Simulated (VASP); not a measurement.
## Two runs on CdTe

System: CdTe (F-43m, 2 atoms in the cell).
Method of run 1: Kohn-Sham DFT of a periodic cell, PBEsol, VASP PAW PBE potentials, recommended, no spin polarisation (VASP 6.6.1).

The structure derives from a Materials Project entry. 

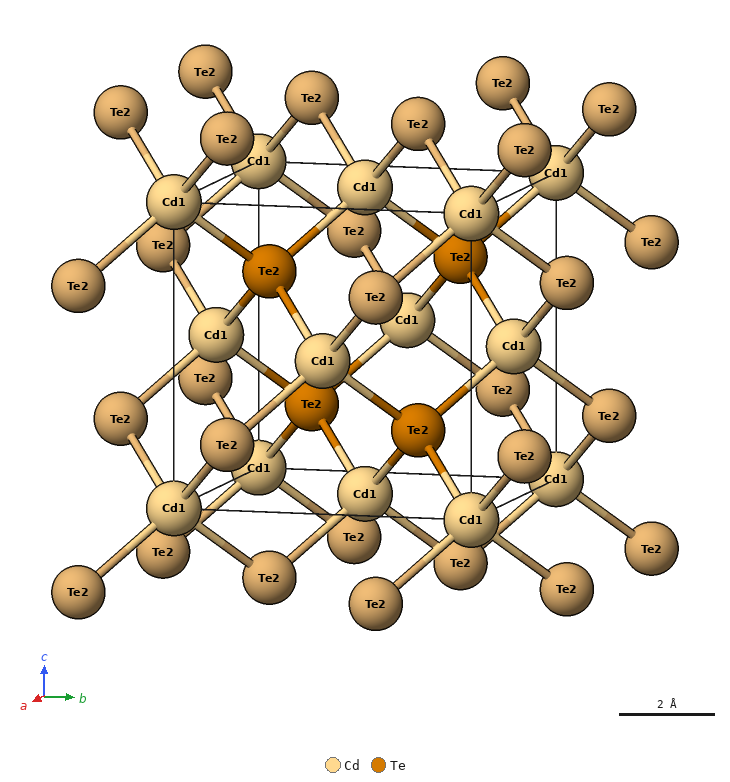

The starting structure (ball-and-stick view of the cell 4 times as large as that of the calculation, set on its symmetry axes, seen slightly off an axis; neighbours outside the cell are drawn fainter; atoms are numbered from 1 in the order of the input). Near neighbours in the crystal (not all of them lie inside the picture): Cd has 4 Te at 2.84 Å; Te has 4 Cd at 2.84 Å.

### INCAR, run 1
```
ALGO = Normal ; EDIFF = 1E-7
EDIFFG = -0.005 ; ENCUT = 600
GGA = PS ; IBRION = 2
ISIF = 3 ; ISMEAR = 0
LASPH = T ; LCHARG = F
LREAL = F ; LWAVE = F
NELM = 80 ; NSW = 90
PREC = Accurate ; SIGMA = 0.02
```

### KPOINTS, run 1
```
k-points
0
Gamma
  10 10 10
```

### POSCAR, run 1
```
CdTe
1.0
    0.0000000000      3.2821135600      3.2821135600
    3.2821135600      0.0000000000      3.2821135600
    3.2821135600      3.2821135600      0.0000000000
Cd Te
1 1
Direct
    0.0000000000      0.0000000000      0.0000000000
    0.7500000000      0.7500000000      0.7500000000
```

Launched with:
```bash
cat potpaw_PBE.64/Cd/POTCAR potpaw_PBE.64/Te/POTCAR > POTCAR
mpirun -np 1 vasp_std > vasp.out
```

Hardware: 1 thread of AMD EPYC (Zen 4), 64 GiB of memory available, shared host.

### OSZICAR and lines of OUTCAR (run 1)
```
N       E                     dE             d eps       ncg     rms          rms(c)
DAV:   1     0.107872449872E+03    0.10787E+03   -0.89067E+03  1222   0.133E+03
DAV:   2    -0.123519944711E+01   -0.10911E+03   -0.10466E+03  1357   0.286E+02
DAV:   3    -0.569347613040E+01   -0.44583E+01   -0.44463E+01  1502   0.603E+01
DAV:   4    -0.573835630507E+01   -0.44880E-01   -0.44873E-01  1671   0.534E+00
DAV:   5    -0.573857147126E+01   -0.21517E-03   -0.21517E-03  1485   0.311E-01    0.502E+00
DAV:   6    -0.550038185180E+01    0.23819E+00   -0.53954E-01  1382   0.993E+00    0.427E+00
DAV:   7    -0.548338217142E+01    0.17000E-01   -0.10663E-01  1402   0.245E+00    0.177E+00
[...]
   2 F= -.54905186E+01 E0= -.54905186E+01  d E =-.812432E-02
       N       E                     dE             d eps       ncg     rms          rms(c)
DAV:   1    -0.549972543553E+01   -0.92069E-02   -0.18041E-01  1362   0.564E+00    0.701E-01
DAV:   2    -0.549193721421E+01    0.77882E-02   -0.21084E-02  1312   0.233E+00    0.231E-01
DAV:   3    -0.549112321354E+01    0.81400E-03   -0.20251E-03  1287   0.494E-01    0.192E-01
DAV:   4    -0.549099426532E+01    0.12895E-03   -0.21588E-04  1327   0.125E-01    0.364E-02
DAV:   5    -0.549098575542E+01    0.85099E-05   -0.24339E-05  1327   0.659E-02    0.255E-02
DAV:   6    -0.549098515024E+01    0.60518E-06   -0.59564E-06  1270   0.258E-02    0.648E-03
DAV:   7    -0.549098514280E+01    0.74415E-08   -0.94371E-07  1462   0.131E-02
   3 F= -.54909851E+01 E0= -.54909851E+01  d E =-.859089E-02
[... from OUTCAR:]
  free energy    TOTEN  =        -5.49098514 eV
  energy without entropy =       -5.49098514  energy(sigma->0) =       -5.49098514
 E-fermi :   2.2723     XC(G=0):  -8.7524     alpha+bet : -7.3794
  free  energy   TOTEN  =        -5.4909851428 eV
  energy  without entropy=       -5.4909851428  energy(sigma->0) =       -5.49098514
```

The input of run 2 differs as follows (lines with − go, lines with + come):
```diff
-EDIFFG = -0.005 ; ENCUT = 600
+EDIFFG = -0.005 ; ENCUT = 300
```

How does run 2 compare with run 1?

The free energy of run 2 is 0.28 meV per atom lower, which comes mainly from the change of cutoff or grids; a solver setting shouldn't move a converged energy. The SCF takes 30 iterations over all geometry steps against 29. On the same kind of shared host run 2 took about 0.39 times as long.

### OSZICAR and lines of OUTCAR (run 2)
```
N       E                     dE             d eps       ncg     rms          rms(c)
DAV:   1     0.727468694328E+02    0.72747E+02   -0.62597E+03  1238   0.765E+02
DAV:   2    -0.307830566414E+01   -0.75825E+02   -0.73611E+02  1457   0.222E+02
DAV:   3    -0.571194460875E+01   -0.26336E+01   -0.26293E+01  1422   0.438E+01
DAV:   4    -0.573956036506E+01   -0.27616E-01   -0.27615E-01  1780   0.377E+00
DAV:   5    -0.573961273320E+01   -0.52368E-04   -0.52368E-04  1422   0.146E-01    0.518E+00
DAV:   6    -0.550373118183E+01    0.23588E+00   -0.50902E-01  1377   0.920E+00    0.439E+00
DAV:   7    -0.548453293700E+01    0.19198E-01   -0.10639E-01  1377   0.235E+00    0.177E+00
[...]
       N       E                     dE             d eps       ncg     rms          rms(c)
DAV:   1    -0.550055546325E+01   -0.94819E-02   -0.18349E-01  1357   0.551E+00    0.715E-01
DAV:   2    -0.549253641990E+01    0.80190E-02   -0.21115E-02  1297   0.222E+00    0.234E-01
DAV:   3    -0.549168880769E+01    0.84761E-03   -0.21138E-03  1282   0.493E-01    0.200E-01
DAV:   4    -0.549155776357E+01    0.13104E-03   -0.21987E-04  1312   0.116E-01    0.366E-02
DAV:   5    -0.549154892341E+01    0.88402E-05   -0.27090E-05  1322   0.687E-02    0.258E-02
DAV:   6    -0.549154834867E+01    0.57474E-06   -0.61374E-06  1270   0.248E-02    0.668E-03
DAV:   7    -0.549154833654E+01    0.12123E-07   -0.10153E-06  1477   0.132E-02    0.157E-03
DAV:   8    -0.549154842158E+01   -0.85040E-07   -0.10367E-07   921   0.333E-03
   3 F= -.54915484E+01 E0= -.54915484E+01  d E =-.830675E-02
[... from OUTCAR:]
  free energy    TOTEN  =        -5.49154842 eV
  energy without entropy =       -5.49154842  energy(sigma->0) =       -5.49154842
 E-fermi :   2.2673     XC(G=0):  -8.7506     alpha+bet : -7.3754
  free  energy   TOTEN  =        -5.4915484216 eV
  energy  without entropy=       -5.4915484216  energy(sigma->0) =       -5.49154842
```

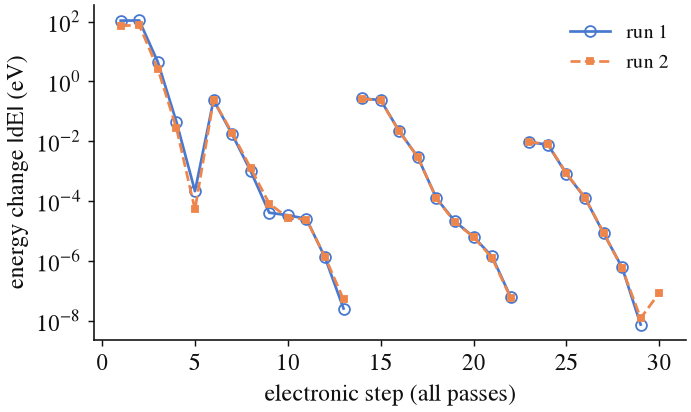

Convergence of the two runs: energy change |dE| against the electronic step. A break in a curve parts two SCF passes. Run 1 takes 29 steps in all, and run 2 takes 30.

### The two runs side by side

| quantity | run 1 | run 2 |
| --- | --- | --- |
| outcome | converged | converged |
| free energy per atom (eV) | −2.7455 | −2.7458 |
| gap on the mesh (eV) | 0.64 | 0.64 |
| pressure (GPa) | 0.01 | 0.00 |
| volume per atom (Å³) | 34.25 | 34.27 |
| largest force (eV/Å) | 0.000 | 0.000 |
| SCF iterations | 29 | 30 |
| irreducible k-points | 47 | 47 |

Run times: of two timed runs behind this (PBEsol cell relaxation; inputs of 2 atoms), the shorter took 32 s of wall time and the longer 81 s, on one MPI rank of AMD EPYC 9R14 (Zen 4). The machines were shared, so the times are rough.
